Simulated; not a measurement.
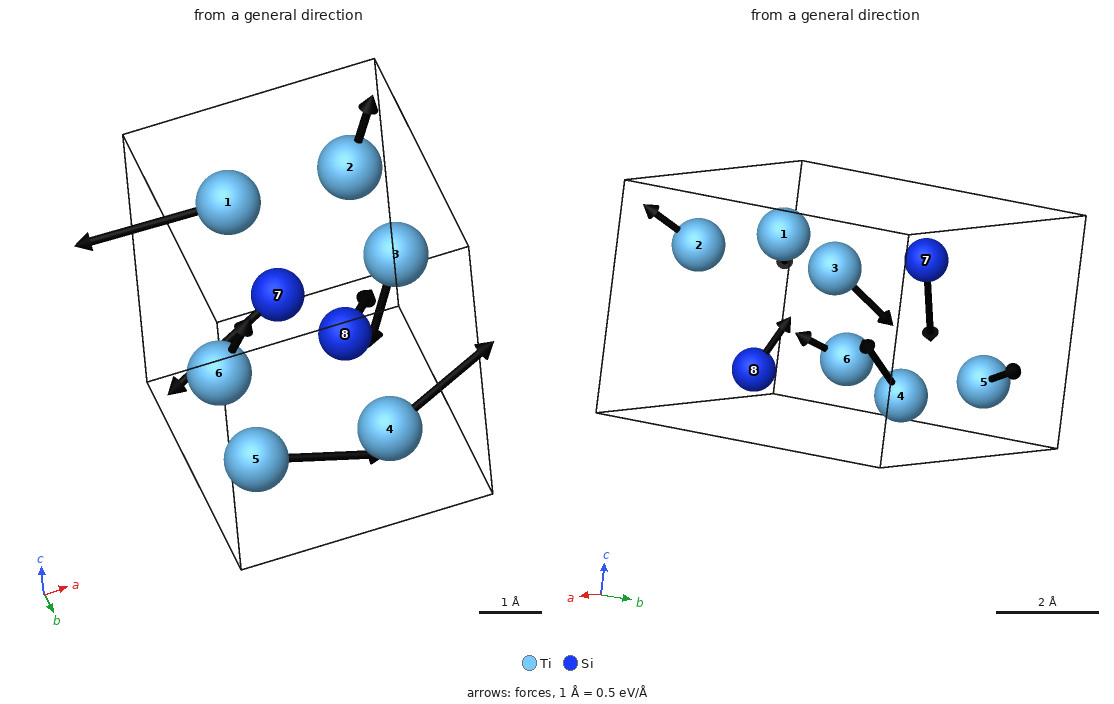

Spheres-only representation of a periodic structure, projected from two general directions. The simulation cell is drawn as a box. The arrows are the computed forces on the atoms.

System: Ti3Si. The numbers come from an electronic-structure code, DFT PBEsol, scalar-relativistic, plane waves, PAW, using wavefunction cutoff 420 eV, k-grid 6×6×8, Gaussian smearing of 0.15 eV, no spin polarisation.

Q: Do the forces show a relaxed structure?

A: No. The atoms still feel forces of up to about 1.1 eV/Å, far above a usual threshold of 0.01 to 0.03 eV/Å.

Q: What is the mean force per element?

A: Mean magnitudes: about Ti 0.72 eV/Å, Si 0.75 eV/Å.

Its origin is a structure listed in the Materials Project. The cell was then strained or its atoms displaced on purpose. It was run through an electronic-structure code as a DFT input.

The PBEsol single point behind this (8 atoms in its input) took 40 s of wall time on 2 threads of Arm Neoverse V2, with a peak memory of 0.84 GiB. The host was shared, and the program was a development build.
